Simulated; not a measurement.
Geometry relaxation, with input and output: GaSb (part 1 of 3)

- system: GaSb (slab, 16 atoms in the cell)
- method: DFT PBE+D3(BJ), scalar-relativistic, plane waves, PAW, no spin polarisation

The structure derives from an entry of the Crystallography Open Database. The input holds or restrains some coordinates. It belongs to a series of runs on one base structure; here: clean slab, lower planes held. Figures and captions count atoms from 1; the log counts them from 0 in places.

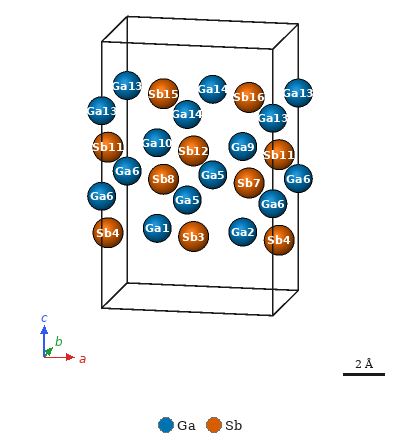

Figure 1. The starting structure (spheres-only view of the cell of the calculation, with the vacuum cut short, seen slightly off an axis; atoms are numbered from 1 in the order of the input). An atom can appear more than once, as a periodic image.

### Key numbers

| quantity | value |
| --- | --- |
| outcome | converged under the restraints of the input |
| electrons treated | 224 |
| free energy | −82141.9178 eV |
| vacuum level above the Fermi level, top face | 4.28 eV |
| vacuum level above the Fermi level, bottom face | 4.41 eV |
| Fermi energy | 0.275 eV |
| gap on the k-point mesh | 0.31 eV |
| final volume | 1195.46 Å³ |
| vacuum level above the Fermi level (upper face) | 4.28 eV |
| largest force (length of the vector) at the end, held atoms and coordinates included | 1.157 eV/Å |
| hardware | 4 threads of Intel Xeon (Sapphire Rapids), 16 GiB of memory available, shared host |
| wall time | 78 s (CPU time 4.2 min) |
| peak memory | 2.6 GiB |

Warnings of the run: the exchange-correlation potential is rough where the density is thin.

### Input
```yaml
crystal:
  lattice:
    - [8.6680824697, 0.0, 0.0]
    - [0.0, 6.1292598942, 0.0]
    - [0.0, 0.0, 22.5010618523]
  atoms:
    - { symbol: Ga, position: [0.25, 0.5, 0.3555387765] }
    - { symbol: Ga, position: [0.75, 0.5, 0.3555387765] }
    - { symbol: Sb, position: [0.5, 0.25, 0.3555387765] }
    - { symbol: Sb, position: [0.0, 0.25, 0.3555387765] }
    - { symbol: Ga, position: [0.5, 0.0, 0.4518462588] }
    - { symbol: Ga, position: [0.0, 0.0, 0.4518462588] }
    - { symbol: Sb, position: [0.75, 0.75, 0.4518462588] }
    - { symbol: Sb, position: [0.25, 0.75, 0.4518462588] }
    - { symbol: Ga, position: [0.75, 0.5, 0.5481537412] }
    - { symbol: Ga, position: [0.25, 0.5, 0.5481537412] }
    - { symbol: Sb, position: [0.0, 0.25, 0.5481537412] }
    - { symbol: Sb, position: [0.5, 0.25, 0.5481537412] }
    - { symbol: Ga, position: [0.0, 0.0, 0.6444612235] }
    - { symbol: Ga, position: [0.5, 0.0, 0.6444612235] }
    - { symbol: Sb, position: [0.25, 0.75, 0.6444612235] }
    - { symbol: Sb, position: [0.75, 0.75, 0.6444612235] }
basis:
  ecutwfc: 420
kpoints:
  mp_grid: { grid: [2, 3, 1] }
hamiltonian:
  xc: pbe
  dispersion: d3bj
scf:
  occupations: { method: gaussian, width: 0.1 }
output:
  forces: true
  eigenvalues: true
  write_density: true
  write_potential: true
  elf: true
  volumetric_format: npy
relax:
  adjacent_minimum: "off"
  f_tol: 0.03
  max_steps: 70
  constraints: [{ sites: [0, 1, 2, 3, 4, 5, 6, 7] }]
efield:
  axis: 3
  dipole_correction: true
  ramp_width: 0.04
```

Run as:
```bash
dft run input.yaml --threads 4 --pin off --max-ram 12288MiB --backend cpu --events-out ev --progress --plain --runs-dir out
```

### Output
```
Engine: dft, x86_64-unknown-linux-gnu
Pseudopotentials: kind: paw
Pseudopotential: Ga, paw, valence charge 13, recommended cutoff 420 eV (normal), Ga.paw
Pseudopotential: Sb, paw, valence charge 15, recommended cutoff 420 eV (normal), Sb.paw
Functional definition: PBE
  parameter kappa = 0.804
  parameter beta = 0.06672455060314922
  exchange = pbe_x(kappa = kappa, mu = beta*pi^2/3)
  correlation = pbe_c(beta = beta)
Crystal: 16 atoms, lattice volume = 1195.457 Å³
Basis set: ecut = 420 eV, 23403 PW (Γ), exchange–correlation on 120×90×320 points (8 copies of the dense FFT grid, shifted against one another)
Bands: 135, of which v1, the nominal top of the filled ones, is band 112 counted from 1 (111 counted from 0)
Symmetry: 4 space group operations
k-points: 4 of 6 (time reversal used)
Non-local potential: Ga, projectors of the file, l = 0: 2, l = 1: 2, l = 2: 3, l = 3: 1
Non-local potential: Sb, projectors of the file, l = 0: 2, l = 1: 2, l = 2: 2, l = 3: 2
PAW form: soft (Blöchl's): semilocal exchange-correlation on the pseudo side does not see the compensation charge
PAW one-centre angular grid: Ga, 590 points (default); XC on 64 Gauss nodes
PAW one-centre angular grid: Sb, 590 points (default); XC on 64 Gauss nodes
Initial density: superposition of atomic densities (neutral atoms: chi_scale 0, normalization atom), corrected by the library's trained network
Initial wavefunctions: pseudopotential atomic-orbital guess
Functional: x = pbe(κ = 0.804, μ = 0.2195149727645171), c = pbe(β = 0.06672455060314922)
SCF iter   1: F=—  HF=-82141.026964 eV  |F-HF|=—  |Δ(HF+E_count)|=         —  Δρ=1.64e-3  dr2=7.72e-2  ethr=1.77e-3  p=0.000 e·Å  D=4.44e-14 V/Å  ΔV_dip=-0.00 eV  dr2_dipole=9.55e-12  V_vac-E_F(+/−)=4.46/4.46 eV  ⟨swp⟩=6.8  Hψ=2111  notcnv=0  defer=3
efield: sawtooth ramp at fractional position 0.9800 (placed from the atoms, in the widest stretch of the axis that holds none; the zero of the levels goes with the place), width 0.0400; the density the first Hamiltonian is built on has a dipole p = 0.000 e·Å; the dipole correction subtracts the counter field D = 4.44e-14 V/Å, which shifts the + side's vacuum level by -0.00 eV against the − side's; the planar-averaged density in the ramp window peaks in size at 2.3e-6 e/Å³
preconditioner: auto → LDOS  [insulator: Δε(μ)=0.248 eV  Ē_g=13.274 eV  σ=0.100 eV  W_gap=0.92  n_scr=162 (ndim 8)  ℏωp=12.9 eV  f_vac=0.571  D(μ)=1.13/eV (n_scr^D=2)  ε∞_Penn≈1.9  β→1.0]
SCF iter   2: F=—  HF=-82141.023417 eV  |F-HF|=—  |Δ(HF+E_count)|=   3.55e-3  Δρ=1.35e-3  dr2=3.66e-2  ethr=3.45e-5  p=0.000 e·Å  D=1.02e-5 V/Å  ΔV_dip=-0.00 eV  dr2_dipole=1.46e-7  V_vac-E_F(+/−)=4.37/4.37 eV  ⟨swp⟩=2.0  Hψ=1104  notcnv=0  defer=59
SCF iter   3: F=—  HF=-82141.013100 eV  |F-HF|=—  |Δ(HF+E_count)|=   1.03e-2  Δρ=3.71e-4  dr2=2.23e-3  ethr=1.63e-5  p=-0.000 e·Å  D=-6.63e-6 V/Å  ΔV_dip=0.00 eV  dr2_dipole=4.29e-8  V_vac-E_F(+/−)=4.37/4.37 eV  ⟨swp⟩=2.0  Hψ=928  notcnv=0  defer=59
SCF iter   4: F=—  HF=-82141.012157 eV  |F-HF|=—  |Δ(HF+E_count)|=   9.43e-4  Δρ=1.43e-4  dr2=3.40e-4  ethr=9.97e-7  p=0.000 e·Å  D=2.00e-7 V/Å  ΔV_dip=-0.00 eV  dr2_dipole=3.10e-9  V_vac-E_F(+/−)=4.36/4.36 eV  ⟨swp⟩=2.0  Hψ=928  notcnv=0  defer=59
SCF iter   5: F=—  HF=-82141.012148 eV  |F-HF|=—  |Δ(HF+E_count)|=   8.39e-6  Δρ=3.86e-5  dr2=3.50e-5  ethr=1.52e-7  p=0.000 e·Å  D=1.25e-6 V/Å  ΔV_dip=-0.00 eV  dr2_dipole=1.45e-10  V_vac-E_F(+/−)=4.36/4.36 eV  ⟨swp⟩=2.0  Hψ=783  notcnv=0  defer=55
SCF iter   6: F=-82141.012164 eV  HF=-82141.012163 eV  |F-HF|=1.15e-6  |Δ(HF+E_count)|=   1.43e-5  Δρ=1.54e-5  dr2=5.20e-6  ethr=1.00e-8  p=0.000 e·Å  D=1.18e-7 V/Å  ΔV_dip=-0.00 eV  dr2_dipole=2.73e-11  V_vac-E_F(+/−)=4.35/4.35 eV  ⟨swp⟩=21.5  Hψ=5951  notcnv=0
SCF 1 converged in 6 iterations: F = -82141.012164 eV  dr2 = 5.20e-6
  greatest PAW one-centre occupation: 0.995 electrons in one spin orbital (limit 2), on the Sb atom at site 11 (counted from 0), in its partial waves of l = 2
relax step   1: F+E_penalty+E_count = -82141.01216388 eV  Δ(F+E_penalty+E_count) = +0.000e0 eV  max|allowed force component| = 9.067e-1 eV/Å  Δτ_max = 0.0000 Å  (6 SCF iters, dr2 threshold 2.25e-5 eV, accepted)
Initial density: handed on by an earlier stage of this run
Initial wavefunctions: those handed on with the density
iter 1 solved again at ethr=3.40e-5 eV; its pass at ethr=3.10e-3 eV (dr2=7.61e-2 eV) is discarded
SCF iter   1: F=—  HF=-82141.624091 eV  |F-HF|=—  |Δ(HF+E_count)|=         —  Δρ=3.34e-3  dr2=7.60e-2  ethr=3.40e-5  p=-0.000 e·Å  D=-8.33e-7 V/Å  ΔV_dip=0.00 eV  dr2_dipole=1.02e-3  V_vac-E_F(+/−)=4.31/4.31 eV  ⟨swp⟩=2.0  Hψ=1822  notcnv=0  defer=56
efield: sawtooth ramp at fractional position 0.9800 (handed on by an earlier solve), width 0.0400; the density the first Hamiltonian is built on has a dipole p = -0.000 e·Å; the dipole correction subtracts the counter field D = -8.33e-7 V/Å, which shifts the + side's vacuum level by +0.00 eV against the − side's; the planar-averaged density in the ramp window peaks in size at 2.2e-6 e/Å³
preconditioner: auto → Resta (q_TF=auto, 2.064 Å⁻¹)  ε∞=1.9  [insulator: Δε(μ)=0.395 eV  Ē_g=13.266 eV  σ=0.100 eV  W_gap=0.99  n_scr=162 (ndim 8)  ℏωp=12.9 eV  f_vac=0.571  D(μ)=0.14/eV (n_scr^D=0)  ε∞_Penn≈1.9  vacuum switching on, ρ_ref=1.3e-2 e/Å³]
SCF iter   2: F=—  HF=-82141.618809 eV  |F-HF|=—  |Δ(HF+E_count)|=   5.28e-3  Δρ=1.69e-3  dr2=6.83e-2  ethr=3.39e-5  p=0.031 e·Å  D=4.75e-3 V/Å  ΔV_dip=-0.11 eV  dr2_dipole=3.07e-2  V_vac-E_F(+/−)=4.26/4.37 eV  ⟨swp⟩=2.0  Hψ=572  notcnv=0  defer=56
SCF iter   3: F=—  HF=-82141.687837 eV  |F-HF|=—  |Δ(HF+E_count)|=   6.90e-2  Δρ=1.75e-3  dr2=1.01e0  ethr=3.05e-5  p=-0.137 e·Å  D=-2.08e-2 V/Å  ΔV_dip=0.47 eV  dr2_dipole=5.61e-1  V_vac-E_F(+/−)=4.62/4.15 eV  ⟨swp⟩=2.2  Hψ=583  notcnv=0  defer=56  recentre
SCF iter   4: F=—  HF=-82141.615344 eV  |F-HF|=—  |Δ(HF+E_count)|=   7.25e-2  Δρ=4.47e-4  dr2=4.75e-3  ethr=3.05e-5  p=0.001 e·Å  D=1.96e-4 V/Å  ΔV_dip=-0.00 eV  dr2_dipole=1.83e-3  V_vac-E_F(+/−)=4.35/4.35 eV  ⟨swp⟩=2.0  Hψ=650  notcnv=0  defer=56
SCF iter   5: F=—  HF=-82141.615370 eV  |F-HF|=—  |Δ(HF+E_count)|=   2.67e-5  Δρ=1.26e-4  dr2=2.18e-4  ethr=2.12e-6  p=-0.008 e·Å  D=-1.20e-3 V/Å  ΔV_dip=0.03 eV  dr2_dipole=9.60e-7  V_vac-E_F(+/−)=4.36/4.34 eV  ⟨swp⟩=2.0  Hψ=535  notcnv=0  defer=56
SCF iter   6: F=—  HF=-82141.615416 eV  |F-HF|=—  |Δ(HF+E_count)|=   4.59e-5  Δρ=5.85e-5  dr2=7.75e-5  ethr=9.74e-8  p=-0.008 e·Å  D=-1.15e-3 V/Å  ΔV_dip=0.03 eV  dr2_dipole=5.58e-7  V_vac-E_F(+/−)=4.37/4.34 eV  ⟨swp⟩=2.0  Hψ=819  notcnv=0  defer=56
SCF iter   7: F=-82141.615419 eV  HF=-82141.615419 eV  |F-HF|=6.13e-7  |Δ(HF+E_count)|=   2.34e-6  Δρ=2.43e-5  dr2=6.55e-6  ethr=2.29e-8  p=-0.007 e·Å  D=-1.07e-3 V/Å  ΔV_dip=0.02 eV  dr2_dipole=3.15e-9  V_vac-E_F(+/−)=4.36/4.34 eV  ⟨swp⟩=21.8  Hψ=5883  notcnv=0
SCF 2 converged in 7 iterations: F = -82141.615419 eV  dr2 = 6.55e-6
  greatest PAW one-centre occupation: 0.995 electrons in one spin orbital (limit 2), on the Sb atom at site 15 (counted from 0), in its partial waves of l = 2
relax step   2: F+E_penalty+E_count = -82141.61541930 eV  Δ(F+E_penalty+E_count) = -6.033e-1 eV  max|allowed force component| = 4.362e-1 eV/Å  Δτ_max = 0.1948 Å  (7 SCF iters, dr2 threshold 5.14e-5 eV, accepted)
SCF iter   1: F=—  HF=-82141.869451 eV  |F-HF|=—  |Δ(HF+E_count)|=         —  Δρ=3.10e-3  dr2=7.59e-2  ethr=2.30e-4  p=-0.007 e·Å  D=-1.07e-3 V/Å  ΔV_dip=0.02 eV  dr2_dipole=1.31e-2  V_vac-E_F(+/−)=4.37/4.34 eV  ⟨swp⟩=4.8  Hψ=1325  notcnv=0  defer=56
efield: sawtooth ramp at fractional position 0.9800 (handed on by an earlier solve), width 0.0400; the density the first Hamiltonian is built on has a dipole p = -0.007 e·Å; the dipole correction subtracts the counter field D = -1.07e-3 V/Å, which shifts the + side's vacuum level by +0.02 eV against the − side's; the planar-averaged density in the ramp window peaks in size at 3.8e-6 e/Å³
preconditioner: auto → LDOS  [insulator: Δε(μ)=0.309 eV  Ē_g=13.263 eV  σ=0.100 eV  W_gap=0.97  n_scr=162 (ndim 8)  ℏωp=12.9 eV  f_vac=0.572  D(μ)=0.59/eV (n_scr^D=2)  ε∞_Penn≈1.9  β→1.0]
SCF iter   2: F=—  HF=-82141.878123 eV  |F-HF|=—  |Δ(HF+E_count)|=   8.67e-3  Δρ=1.10e-3  dr2=8.99e-2  ethr=3.39e-5  p=0.051 e·Å  D=7.68e-3 V/Å  ΔV_dip=-0.17 eV  dr2_dipole=3.14e-2  V_vac-E_F(+/−)=4.22/4.40 eV  ⟨swp⟩=2.5  Hψ=1025  notcnv=0  defer=58
SCF iter   3: F=—  HF=-82141.866565 eV  |F-HF|=—  |Δ(HF+E_count)|=   1.16e-2  Δρ=3.85e-4  dr2=1.35e-2  ethr=3.39e-5  p=-0.004 e·Å  D=-6.58e-4 V/Å  ΔV_dip=0.01 eV  dr2_dipole=3.21e-3  V_vac-E_F(+/−)=4.40/4.38 eV  ⟨swp⟩=2.0  Hψ=873  notcnv=0  defer=58
SCF iter   4: F=—  HF=-82141.864649 eV  |F-HF|=—  |Δ(HF+E_count)|=   1.92e-3  Δρ=9.56e-5  dr2=3.11e-4  ethr=6.03e-6  p=0.013 e·Å  D=1.92e-3 V/Å  ΔV_dip=-0.04 eV  dr2_dipole=2.40e-5  V_vac-E_F(+/−)=4.34/4.38 eV  ⟨swp⟩=2.0  Hψ=567  notcnv=0  defer=58
SCF iter   5: F=—  HF=-82141.864461 eV  |F-HF|=—  |Δ(HF+E_count)|=   1.88e-4  Δρ=2.89e-5  dr2=1.70e-5  ethr=1.39e-7  p=0.013 e·Å  D=1.96e-3 V/Å  ΔV_dip=-0.04 eV  dr2_dipole=1.38e-7  V_vac-E_F(+/−)=4.34/4.39 eV  ⟨swp⟩=2.0  Hψ=988  notcnv=0  defer=58
SCF iter   6: F=-82141.864462 eV  HF=-82141.864463 eV  |F-HF|=3.20e-7  |Δ(HF+E_count)|=   1.74e-6  Δρ=1.09e-5  dr2=2.08e-6  ethr=5.31e-9  p=0.013 e·Å  D=2.02e-3 V/Å  ΔV_dip=-0.05 eV  dr2_dipole=5.71e-8  V_vac-E_F(+/−)=4.34/4.39 eV  ⟨swp⟩=21.0  Hψ=5915  notcnv=0
SCF 3 converged in 6 iterations: F = -82141.864462 eV  dr2 = 2.08e-6
relax step   3: F+E_penalty+E_count = -82141.86446227 eV  Δ(F+E_penalty+E_count) = -2.490e-1 eV  max|allowed force component| = 2.885e-1 eV/Å  Δτ_max = 0.1950 Å  (6 SCF iters, dr2 threshold 1.19e-5 eV, accepted)
SCF iter   1: F=—  HF=-82141.920364 eV  |F-HF|=—  |Δ(HF+E_count)|=         —  Δρ=2.43e-3  dr2=7.17e-2  ethr=1.59e-4  p=0.013 e·Å  D=2.01e-3 V/Å  ΔV_dip=-0.05 eV  dr2_dipole=1.95e-2  V_vac-E_F(+/−)=4.33/4.38 eV  ⟨swp⟩=3.8  Hψ=1172  notcnv=0  defer=61
efield: sawtooth ramp at fractional position 0.9800 (handed on by an earlier solve), width 0.0400; the density the first Hamiltonian is built on has a dipole p = 0.013 e·Å; the dipole correction subtracts the counter field D = 2.01e-3 V/Å, which shifts the + side's vacuum level by -0.05 eV against the − side's; the planar-averaged density in the ramp window peaks in size at 2.7e-6 e/Å³
preconditioner: auto → LDOS  [insulator: Δε(μ)=0.307 eV  Ē_g=13.261 eV  σ=0.100 eV  W_gap=0.97  n_scr=162 (ndim 8)  ℏωp=12.9 eV  f_vac=0.572  D(μ)=0.63/eV (n_scr^D=2)  ε∞_Penn≈1.9  β→1.0]
SCF iter   2: F=—  HF=-82141.929118 eV  |F-HF|=—  |Δ(HF+E_count)|=   8.75e-3  Δρ=1.02e-3  dr2=8.64e-2  ethr=3.20e-5  p=0.074 e·Å  D=1.12e-2 V/Å  ΔV_dip=-0.25 eV  dr2_dipole=3.15e-2  V_vac-E_F(+/−)=4.16/4.42 eV  ⟨swp⟩=2.0  Hψ=1017  notcnv=0  defer=60
SCF iter   3: F=—  HF=-82141.917051 eV  |F-HF|=—  |Δ(HF+E_count)|=   1.21e-2  Δρ=3.32e-4  dr2=7.70e-3  ethr=3.20e-5  p=0.023 e·Å  D=3.45e-3 V/Å  ΔV_dip=-0.08 eV  dr2_dipole=1.42e-3  V_vac-E_F(+/−)=4.33/4.40 eV  ⟨swp⟩=2.0  Hψ=864  notcnv=0  defer=60
SCF iter   4: F=—  HF=-82141.915802 eV  |F-HF|=—  |Δ(HF+E_count)|=   1.25e-3  Δρ=9.97e-5  dr2=3.27e-4  ethr=3.44e-6  p=0.036 e·Å  D=5.50e-3 V/Å  ΔV_dip=-0.12 eV  dr2_dipole=8.50e-6  V_vac-E_F(+/−)=4.28/4.40 eV  ⟨swp⟩=2.0  Hψ=906  notcnv=0  defer=61
SCF iter   5: F=-82141.915758 eV  HF=-82141.915762 eV  |F-HF|=4.04e-6  |Δ(HF+E_count)|=   3.96e-5  Δρ=2.55e-5  dr2=1.10e-5  ethr=8.60e-9  p=0.035 e·Å  D=5.24e-3 V/Å  ΔV_dip=-0.12 eV  dr2_dipole=3.21e-7  V_vac-E_F(+/−)=4.28/4.40 eV  ⟨swp⟩=20.0  Hψ=5663  notcnv=0
SCF 4 converged in 5 iterations: F = -82141.915758 eV  dr2 = 1.10e-5
  greatest PAW one-centre occupation: 0.996 electrons in one spin orbital (limit 2), on the Sb atom at site 15 (counted from 0), in its partial waves of l = 2
relax step   4: F+E_penalty+E_count = -82141.91575806 eV  Δ(F+E_penalty+E_count) = -5.130e-2 eV  max|allowed force component| = 3.959e-2 eV/Å  Δτ_max = 0.1272 Å  (5 SCF iters, dr2 threshold 1.93e-5 eV, accepted)
```
